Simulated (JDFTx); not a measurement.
# Energy of PdTe2 along an even scaling of the cell

System: PdTe2 (P-3m1, 3 atoms in the cell).
Method: Kohn-Sham DFT of a periodic cell, PBEsol, PseudoDojo-SR-PBEsol-0.4.1-standard, no spin polarisation (JDFTx 1.7.0 (patched build)).

The 7 runs differ only in the geometry, by an even scaling of the cell at fixed fractional positions. The structure derives from an entry of the Crystallography Open Database.

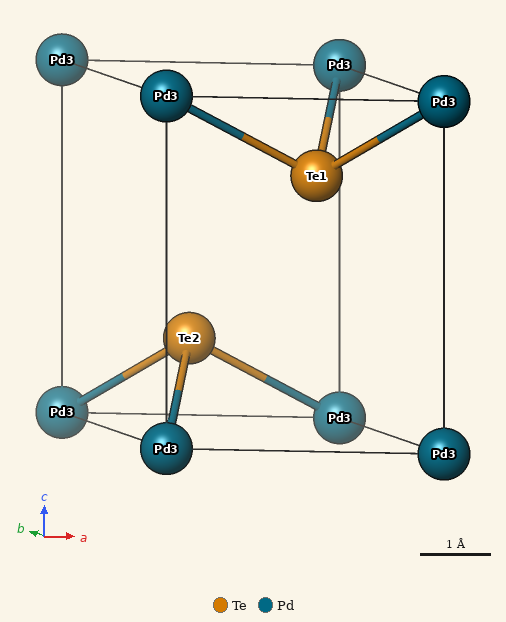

Figure 1. The structure of run 4 (ball-and-stick view of the cell of the calculation, seen slightly off an axis; atoms are numbered from 1 in the order of the input). An atom can appear more than once, as a periodic image.

**Input of run 4**
```
lattice \
    7.6278795021    -3.8139397510     0.0000000000 \
    0.0000000000     6.6059374258     0.0000000000 \
    0.0000000000     0.0000000000     9.6871140601
coords-type Lattice
ion Te     0.6666666667     0.3333333333     0.7500000000 1
ion Te     0.3333333333     0.6666666667     0.2500000000 1
ion Pd     0.0000000000     0.0000000000     0.0000000000 1

ion-species pseudo/Te.upf
ion-species pseudo/Pd.upf
elec-cutoff 41 328
elec-ex-corr gga-PBEsol
kpoint-folding 8 8 5
elec-smearing Fermi 0.0018374661
elec-n-bands 33
electronic-SCF nIterations 100 energyDiffThreshold 1e-09
electronic-minimize nIterations 30 energyDiffThreshold 1e-7
forces-output-coords Cartesian

dump-name run.$VAR
dump End Ecomponents EigStats BandEigs Kpoints Forces Stress
```

Command:
```bash
jdftx -c 1 -i Te2Pd.in -o Te2Pd.out
```

Run 3 differs from it as follows:
```diff
-    7.6278795021    -3.8139397510     0.0000000000 \
-    0.0000000000     6.6059374258     0.0000000000 \
-    0.0000000000     0.0000000000     9.6871140601
+    7.5766841374    -3.7883420686     0.0000000000 \
+    0.0000000000     6.5616009395     0.0000000000 \
+    0.0000000000     0.0000000000     9.6220979127
```

**Results, with one run withheld**

```tsv
run	volume per atom (Å³)	free energy per atom, from the lowest run given (meV)	pressure (GPa)
1	22.664	63.88	10.44
2	23.147	36.70	7.61
3	23.629	?	?
4	24.111	5.60	2.85
5	24.593	0.00	0.85
6	25.075	0.08	−0.93
7	25.558	5.22	−2.51
```

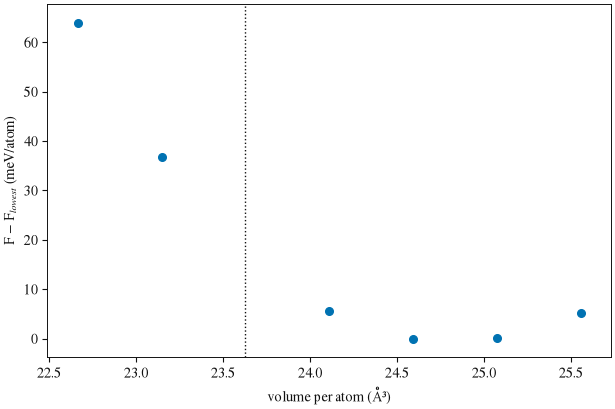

Figure 2. Free energy per atom of the runs given; the dotted line marks run 3.

Estimate the energy of run 3 from the others.

A cubic polynomial in V^(−2/3) (the Birch–Murnaghan form), fitted to the 6 runs given, misses them by at most 0.01 meV per atom. With x = V^(−2/3) − 0.11967 Å⁻², it reads F = 4.8288 + 5075.9 x + 1.1883e+06 x² + 4.3289e+06 x³ (meV per atom). At run 3 it gives 17.58 meV per atom, and the run itself gives 17.57. The slope of the fit gives a pressure −dF/dV of 5.12 GPa there, and the run prints 5.10 GPa. The fit has its minimum at 24.825 Å³ per atom, where V d²F/dV² gives 91.9 GPa. Cell shape and fractional positions are held, so this is the stiffness under even scaling; the relaxed bulk modulus wasn't computed and can be far lower in a crystal of layers, chains or molecules like this one.

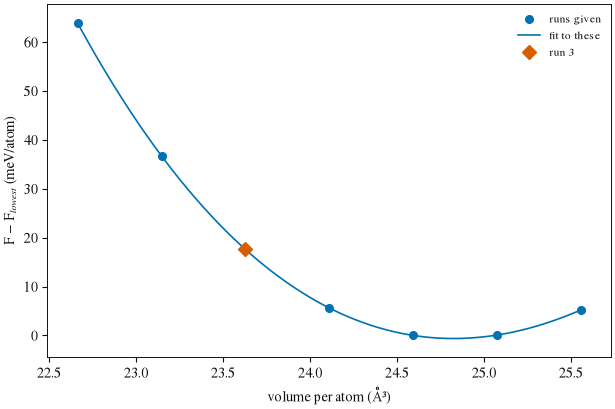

Figure 3. The fit and the withheld run.

**Some lines of the output (run 3)**
```
[...]
unit cell volume = 478.364
     Etot =     -315.0908306646334722
        F =     -315.0913869075081948
	HOMO-LUMO gap: +0.000910
	Optical gap  : +0.017750 at state 34 ( [ +0.250000 +0.250000 +0.000000 ] spin 0 )
```

Run times: 7 timed runs behind this (PBEsol equation of state; inputs of 3 atoms) needed 7 to 7.3 min of wall time each (median 7.1 min), on one thread of Arm Neoverse V1. The hosts were shared with other jobs.
